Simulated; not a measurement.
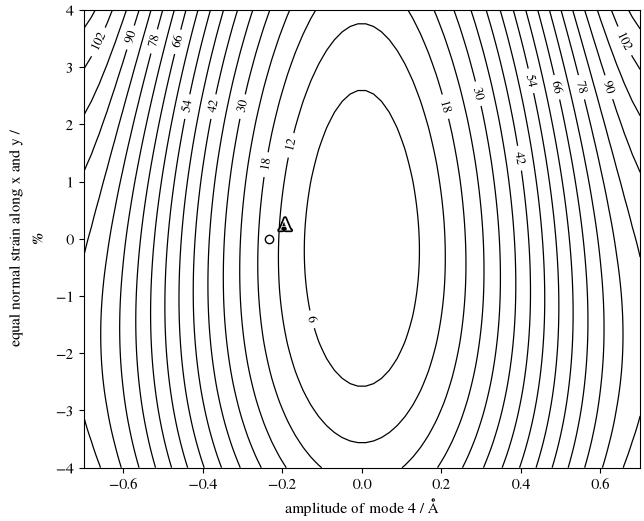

Na (P6_3/mmc, No. 194; 2 atoms in the cell). The energy is mapped over a normal mode and a strain (zone-centre modes of the 2-atom cell of this scan) (x along [1 0 0], y along [1 2 0], z along [0 0 1] of the conventional cell). The first coordinate is: amplitude of mode 4 (58 cm⁻¹), largest displacement in the unstrained cell; the second: equal normal strain along x and y. Nothing is relaxed (the pattern is fixed in fractional coordinates). The scan uses a 7 × 7 grid; 28 points were computed and 21 follow by symmetry. Points are written as (first, second). All energies are given in meV per cell relative to the lowest grid point. Level of theory: DFT LDA, scalar-relativistic, plane waves, PAW. Settings: cutoff 520 eV, k-mesh 15×15×8 in the order of the run's cell vectors, gaussian smearing 0.15 eV, no spin polarisation.

The picture shows contour lines labelled in meV, the point A. Between grid points the surface is interpolated.

Q: Which way does the force act at A, and how strong is it?

A: A, at (−0.233 Å, 0.00 %), is not a stationary point. The computed force is 120 meV for each Å towards larger values of the first coordinate and 0.68 meV for each 1 % towards smaller values of the second coordinate.

Run time: the run behind this (2 atoms in its input) took 18 min on one thread of Arm Neoverse N1. The command was `dft run input.yaml --threads 1 --pin off --max-ram 2048MiB --backend cpu --events-out ev --progress --plain --runs-dir out`. The host was shared with other jobs. The program was a development build.
